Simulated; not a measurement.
## Ga2O3: single-point calculation (part 1 of 2)

- system: Ga2O3 (slab, 30 atoms in the cell)
- method: DFT PBEsol, scalar-relativistic, plane waves, PAW, no spin polarisation

The structure derives from an entry of the Crystallography Open Database.

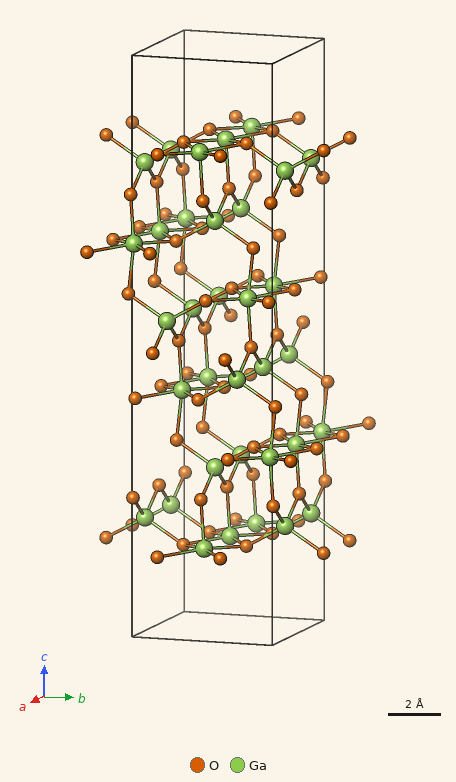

Figure 1. The structure as given in the input (ball-and-stick view of the 2 × 1 repeat of the cell, with the vacuum cut short, seen slightly off an axis; bonded neighbours outside the cell are drawn too).

**The input**
```yaml
crystal:
  lattice:
    - [3.0473529548, 0.0, 0.0]
    - [0.0, 5.8105123171, 0.0]
    - [0.0, 0.0, 31.0594230464]
  atoms:
    - { symbol: O, position: [0.5, 0.2734534604, 0.2414726117] }
    - { symbol: O, position: [0.5, 0.7226804967, 0.2445403644] }
    - { symbol: Ga, position: [0.0, 0.514512159, 0.2470290555] }
    - { symbol: Ga, position: [0.5, 0.9994689597, 0.2732486327] }
    - { symbol: O, position: [0.0, 0.0072311653, 0.3065636998] }
    - { symbol: O, position: [0.0, 0.4915597627, 0.3094278232] }
    - { symbol: Ga, position: [0.5, 0.4993219684, 0.3427428904] }
    - { symbol: Ga, position: [0.0, 0.9842787691, 0.3689624675] }
    - { symbol: O, position: [0.5, 0.7761104313, 0.3714511586] }
    - { symbol: O, position: [0.5, 0.2253374677, 0.3745189113] }
    - { symbol: O, position: [0.0, 0.0228489244, 0.4334768502] }
    - { symbol: O, position: [0.0, 0.4720759607, 0.4365446029] }
    - { symbol: Ga, position: [0.5, 0.263907623, 0.439033294] }
    - { symbol: Ga, position: [0.0, 0.7488644237, 0.4652528711] }
    - { symbol: O, position: [0.5, 0.7566266293, 0.4985679383] }
    - { symbol: O, position: [0.5, 0.2409552268, 0.5014320617] }
    - { symbol: Ga, position: [0.0, 0.2487174324, 0.5347471289] }
    - { symbol: Ga, position: [0.5, 0.7336742331, 0.560966706] }
    - { symbol: O, position: [0.0, 0.5255058954, 0.5634553971] }
    - { symbol: O, position: [0.0, 0.9747329317, 0.5665231498] }
    - { symbol: O, position: [0.5, 0.7722443884, 0.6254810887] }
    - { symbol: O, position: [0.5, 0.2214714247, 0.6285488414] }
    - { symbol: Ga, position: [0.0, 0.013303087, 0.6310375325] }
    - { symbol: Ga, position: [0.5, 0.4982598877, 0.6572571096] }
    - { symbol: O, position: [0.0, 0.5060220933, 0.6905721768] }
    - { symbol: O, position: [0.0, 0.9903506908, 0.6934363002] }
    - { symbol: Ga, position: [0.5, 0.9981128964, 0.7267513673] }
    - { symbol: Ga, position: [0.0, 0.4830696971, 0.7529709445] }
    - { symbol: O, position: [0.5, 0.2749013594, 0.7554596356] }
    - { symbol: O, position: [0.5, 0.7241283957, 0.7585273883] }
basis:
  ecutwfc: 420
kpoints:
  mp_grid: { grid: [9, 5, 1] }
hamiltonian:
  xc: pbesol
scf:
  occupations: { method: gaussian, width: 0.05 }
output:
  forces: true
  stress: true
  eigenvalues: true
efield:
  axis: 3
  dipole_correction: true
```

Machine: 4 threads of Arm Neoverse V2, 24 GiB of memory available, shared host.

Launched with:
```bash
dft run input.yaml --threads 4 --pin off --max-ram 10240MiB --backend cpu --events-out ev --progress --plain --runs-dir out
```

**What the program printed**
```
Engine: dft, aarch64-unknown-linux-gnu
Pseudopotentials: kind: paw
Pseudopotential: O, paw, valence charge 6, recommended cutoff 420 eV (normal), O.paw
Pseudopotential: Ga, paw, valence charge 13, recommended cutoff 420 eV (normal), Ga.paw
Functional definition: PBEsol
  exchange = pbesol_x
  correlation = pbesol_c
Crystal: 30 atoms, lattice volume = 549.959 Å³
Basis set: ecut = 420 eV, 10619 PW (Γ), exchange–correlation on 48×80×432 points (8 copies of the dense FFT grid, shifted against one another)
Bands: 162, of which v1, the nominal top of the filled ones, is band 132 counted from 1 (131 counted from 0)
Symmetry: 2 space group operations
k-points: 15 of 45 (time reversal used)
Non-local potential: O, projectors of the file, l = 0: 2, l = 1: 2, l = 2: 1
Non-local potential: Ga, projectors of the file, l = 0: 2, l = 1: 2, l = 2: 3, l = 3: 1
PAW form: soft (Blöchl's): semilocal exchange-correlation on the pseudo side does not see the compensation charge
PAW frozen core: O, regenerated for the run's functional, and the local potential with it (the file was generated under x = pbe(κ = 0.804, μ = 0.2195149727645171), c = pbe(β = 0.06672455060314922))
PAW frozen core: Ga, regenerated for the run's functional, and the local potential with it (the file was generated under x = pbe(κ = 0.804, μ = 0.2195149727645171), c = pbe(β = 0.06672455060314922))
PAW one-centre angular grid: O, 110 points (default); XC on 64 Gauss nodes
PAW one-centre angular grid: Ga, 590 points (default); XC on 64 Gauss nodes
Initial density: superposition of atomic densities (neutral atoms: chi_scale 0, normalization atom), corrected by the library's trained network
Initial wavefunctions: pseudopotential atomic-orbital guess
Functional: x = pbesol(κ = 0.804, μ = 0.12345679012345678), c = pbesol(β = 0.046)
SCF iter   1: F=—  HF=-55023.849919 eV  |F-HF|=—  |Δ(HF+E_count)|=         —  Δρ=1.22e-2  dr2=6.48e-1  ethr=1.77e-3  p=0.000 e·Å  D=5.73e-12 V/Å  ΔV_dip=-0.00 eV  dr2_dipole=2.63e-8  V_vac-E_F(+/−)=5.30/5.30 eV  ⟨swp⟩=6.1  Hψ=9719  notcnv=0  defer=235
efield: sawtooth ramp at fractional position 0.9500 (placed from the atoms, in the widest stretch of the axis that holds none; the zero of the levels goes with the place), width 0.1000; the density the first Hamiltonian is built on has a dipole p = 0.000 e·Å; the dipole correction subtracts the counter field D = 5.73e-12 V/Å, which shifts the + side's vacuum level by -0.00 eV against the − side's; the planar-averaged density in the ramp window peaks in size at 2.7e-5 e/Å³
preconditioner: auto → Resta (q_TF=auto, 2.414 Å⁻¹)  ε∞=3.3  [insulator: Δε(μ)=1.852 eV  Ē_g=16.933 eV  σ=0.050 eV  W_gap=1.00  n_scr=140 (ndim 8)  ℏωp=25.7 eV  f_vac=0.409  D(μ)=0.00/eV (n_scr^D=0)  ε∞_Penn≈3.3  vacuum switching on, ρ_ref=2.1e-2 e/Å³]
SCF iter   2: F=—  HF=-55023.668711 eV  |F-HF|=—  |Δ(HF+E_count)|=   1.81e-1  Δρ=1.95e-3  dr2=1.27e-2  ethr=2.46e-4  p=-0.000 e·Å  D=-1.89e-5 V/Å  ΔV_dip=0.00 eV  dr2_dipole=8.72e-9  V_vac-E_F(+/−)=5.52/5.52 eV  ⟨swp⟩=2.0  Hψ=3959  notcnv=0  defer=355
SCF iter   3: F=—  HF=-55023.670022 eV  |F-HF|=—  |Δ(HF+E_count)|=   1.31e-3  Δρ=8.27e-4  dr2=2.99e-3  ethr=4.81e-6  p=-0.000 e·Å  D=-5.59e-6 V/Å  ΔV_dip=0.00 eV  dr2_dipole=1.14e-9  V_vac-E_F(+/−)=5.53/5.53 eV  ⟨swp⟩=2.1  Hψ=4013  notcnv=0  defer=355
SCF iter   4: F=—  HF=-55023.670819 eV  |F-HF|=—  |Δ(HF+E_count)|=   7.97e-4  Δρ=4.98e-4  dr2=1.01e-3  ethr=1.13e-6  p=-0.000 e·Å  D=-1.44e-8 V/Å  ΔV_dip=0.00 eV  dr2_dipole=1.52e-10  V_vac-E_F(+/−)=5.54/5.54 eV  ⟨swp⟩=2.8  Hψ=3839  notcnv=0  defer=355
SCF iter   5: F=—  HF=-55023.670843 eV  |F-HF|=—  |Δ(HF+E_count)|=   2.45e-5  Δρ=1.09e-4  dr2=6.60e-5  ethr=3.82e-7  p=-0.000 e·Å  D=-2.18e-7 V/Å  ΔV_dip=0.00 eV  dr2_dipole=2.93e-11  V_vac-E_F(+/−)=5.56/5.56 eV  ⟨swp⟩=2.1  Hψ=3817  notcnv=0  defer=355
SCF iter   6: F=—  HF=-55023.670840 eV  |F-HF|=—  |Δ(HF+E_count)|=   3.83e-6  Δρ=7.50e-5  dr2=2.55e-5  ethr=2.50e-8  p=0.000 e·Å  D=7.26e-7 V/Å  ΔV_dip=-0.00 eV  dr2_dipole=3.08e-11  V_vac-E_F(+/−)=5.56/5.56 eV  ⟨swp⟩=3.0  Hψ=4202  notcnv=0  defer=355
SCF iter   7: F=—  HF=-55023.670842 eV  |F-HF|=—  |Δ(HF+E_count)|=   2.02e-6  Δρ=1.98e-5  dr2=1.31e-6  ethr=9.67e-9  p=0.000 e·Å  D=2.22e-7 V/Å  ΔV_dip=-0.00 eV  dr2_dipole=3.28e-13  V_vac-E_F(+/−)=5.56/5.56 eV  ⟨swp⟩=2.0  Hψ=3884  notcnv=0  defer=355
SCF iter   8: F=—  HF=-55023.670843 eV  |F-HF|=—  |Δ(HF+E_count)|=   1.66e-6  Δρ=7.60e-6  dr2=2.52e-7  ethr=4.96e-10  p=-0.000 e·Å  D=-7.52e-8 V/Å  ΔV_dip=0.00 eV  dr2_dipole=8.27e-13  V_vac-E_F(+/−)=5.56/5.56 eV  ⟨swp⟩=2.3  Hψ=4059  notcnv=0  defer=355
SCF iter   9: F=-55023.670843 eV  HF=-55023.670843 eV  |F-HF|=2.90e-9  |Δ(HF+E_count)|=   4.72e-8  Δρ=2.57e-6  dr2=2.61e-8  ethr=3.79e-11  p=0.000 e·Å  D=2.34e-8 V/Å  ΔV_dip=-0.00 eV  dr2_dipole=1.20e-14  V_vac-E_F(+/−)=5.56/5.56 eV  ⟨swp⟩=16.7  Hψ=13948  notcnv=0
SCF 1 converged in 9 iterations: F = -55023.670843 eV  dr2 = 2.61e-8
  greatest PAW one-centre occupation: 0.998 electrons in one spin orbital (limit 2), on the Ga atom at site 17 (counted from 0), in its partial waves of l = 2
```

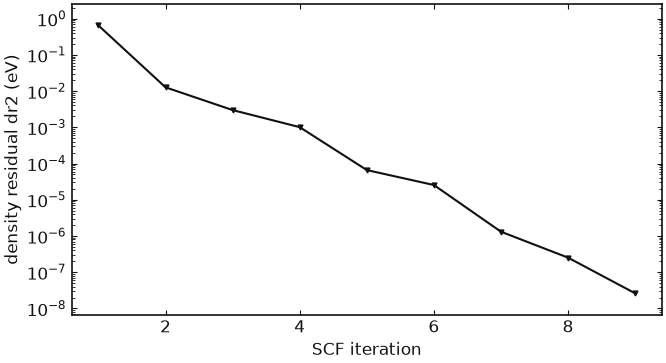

Figure 2. Convergence of the self-consistent field: density residual dr2 against the SCF iteration. The residual falls at every step.

```
SCF converged after 9 iterations
Free energy (F): -55023.670843 eV
Harris-Foulkes:  -55023.670843 eV  (|F-HF|=2.90e-9)
Internal energy: -55023.670843 eV  (E = F + TS)
E sigma→0 (E₀):  -55023.670843 eV
Fermi energy:    2.798105 eV
Dipole field:    D = -0.000000 V/Å  (p = -0.000000 e·Å, saw-weighted, corrected)
Work function:   Φ+ = 5.5626 eV   Φ− = 5.5628 eV
Levels:          The Fermi level and band energies are counted from a zero that moves with the ramp; work functions are not
--- Per-component energies (eV) ---
  E_band       = -1964.382014
  E_kinetic    = 4536.354187
  E_local      = -364677.030549  (includes V_loc(G=0)·N_el)
  E_nonlocal   = 6076.807142
  E_hartree    = 180105.739945
  E_xc         = -2109.741580
  E_vxc        = -2353.704262  (∫ρ·V_xc dr)
  E_paw        = -26243.863907  (= ΣΔE_a)
  E_vpaw       = -5758.338338  (= ΣTr[D̂ρ^β])
  E_aug_tail   = 0.042611  (compensation charges beyond the density's cutoff)
  E_efield     = 0.000000  (sawtooth field / dipole correction)
  E_vefield    = 0.000000  (∫n·V_field dr)
  E_ewald      = 147277.030392
  E_core_change = 10.990916  (= ΣΔE_core)
  E_smearing   = -0.000000  (= −TS)
  E_closure    = -0.000000  (closes the sum)
  Σ components = -55023.670843   (vs F -55023.670843, Δ=0.00e0)
--- Forces (eV/Å), atoms counted from 1 ---
  atom   1  O      0.00000000     1.17264156    -0.31989272
  atom   2  O      0.00000000    -0.52487201    -0.86878421
  atom   3  Ga     0.00000000    -1.66640902     1.32459622
  atom   4  Ga     0.00000000     1.09792194    -0.08574608
  atom   5  O      0.00000000    -0.21083787    -0.09226796
  atom   6  O      0.00000000     0.17325043     0.07195317
  atom   7  Ga     0.00000000    -0.04408650    -0.08125026
  atom   8  Ga     0.00000000    -0.01660824     0.04255969
  atom   9  O      0.00000000     0.02997542     0.01369693
  atom  10  O      0.00000000    -0.01090478    -0.00741143
  atom  11  O      0.00000000     0.00095210     0.00240912
  atom  12  O      0.00000000     0.00022494    -0.00106746
  atom  13  Ga     0.00000000    -0.00259918     0.00054770
  atom  14  Ga     0.00000000     0.00191202     0.00120930
  atom  15  O      0.00000000    -0.00045807    -0.00195401
  atom  16  O      0.00000000     0.00045799     0.00195433
  atom  17  Ga     0.00000000    -0.00191196    -0.00120916
  atom  18  Ga     0.00000000     0.00259918    -0.00054745
  atom  19  O      0.00000000    -0.00022530     0.00106654
  atom  20  O      0.00000000    -0.00095193    -0.00240970
  atom  21  O      0.00000000     0.01090484     0.00741146
  atom  22  O      0.00000000    -0.02997544    -0.01369745
  atom  23  Ga     0.00000000     0.01660798    -0.04255992
  atom  24  Ga     0.00000000     0.04408669     0.08124996
  atom  25  O      0.00000000    -0.17325096    -0.07195281
  atom  26  O      0.00000000     0.21083838     0.09226860
  atom  27  Ga     0.00000000    -1.09792152     0.08574571
  atom  28  Ga     0.00000000     1.66641056    -1.32459602
  atom  29  O      0.00000000     0.52487096     0.86878295
  atom  30  O      0.00000000    -1.17264291     0.31989416
  max |Σ_I F_I| component: 7.79e-7 eV/Å
--- Stress (GPa, compression-positive) ---
       -2.178228       0.000000       0.000000
        0.000000      -2.074224       0.324595
        0.000000       0.324595      -0.013260
  P = ⅓ Tr σ = -1.4219 GPa (-14.219 kbar)
--- Band table (eV; the first three rows and the last of 15) ---
```

Cost: the PBEsol single point behind this (30 atoms in its input) took 66 s on 4 threads of Arm Neoverse V2. The machine was shared, and the program was a development build.
